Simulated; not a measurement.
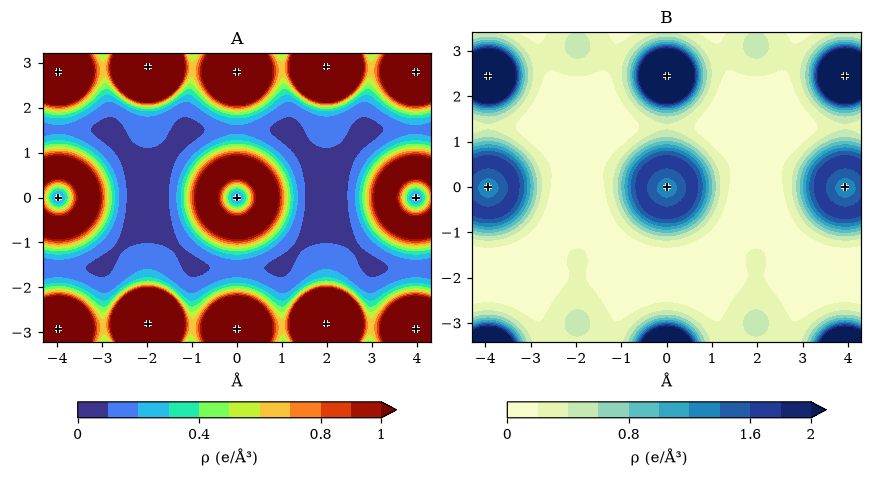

The valence electron density of 2 systems, each on a plane through atoms (crosses mark nuclei in the plane).

Computed with DFT, r2SCAN with spin-orbit coupling, plane waves, PAW.

System 1: BaTiO₃, the (011̄) plane of the conventional cell. Space group P4mm; a cell that goes back to a database of computed crystals (as listed there, or changed since), not necessarily the ambient phase; started from the database structure prototype, which need not be the ambient phase.

```cif
data_structure
_symmetry_space_group_name_H-M 'P 1'
_symmetry_Int_Tables_number 1
_cell_length_a 3.9720
_cell_length_b 3.9720
_cell_length_c 4.1130
_cell_angle_alpha 90.000
_cell_angle_beta 90.000
_cell_angle_gamma 90.000
_cell_volume 64.89
loop_
_atom_site_label
_atom_site_type_symbol
_atom_site_fract_x
_atom_site_fract_y
_atom_site_fract_z
_atom_site_occupancy
Ba1 Ba 0.50000 0.50000 0.58504 1
Ti1 Ti 0.00000 0.00000 0.10316 1
O1 O 0.00000 0.50000 0.06291 1
O2 O 0.50000 0.00000 0.06291 1
O3 O 0.00000 0.00000 0.54597 1
```

System 2: La₂O₃, the (010) plane of the conventional cell. Space group P-3m1; a cell that goes back to a database of computed crystals (as listed there, or changed since), not necessarily the ambient phase; started from the database structure prototype, which need not be the ambient phase.

**Match each panel to its system.**

Panel A is system 1, BaTiO₃: the plane holds Ba, Ti and O. Ba–O (2.79 Å): ρ is about 0.2 e/Å³ halfway. Panel B is system 2, La₂O₃: the plane holds La and O. La–O (2.45 Å): the density is about 0.42 e/Å³ at the midpoint.

Run times: of two timed runs behind this (inputs of 5 atoms), the shorter took 14 s of wall time and the longer 32 s, on one NVIDIA H100 GPU, with 2 threads of AMD EPYC 7R13 (Zen 3). The hosts were shared with other jobs. The program was a development build.
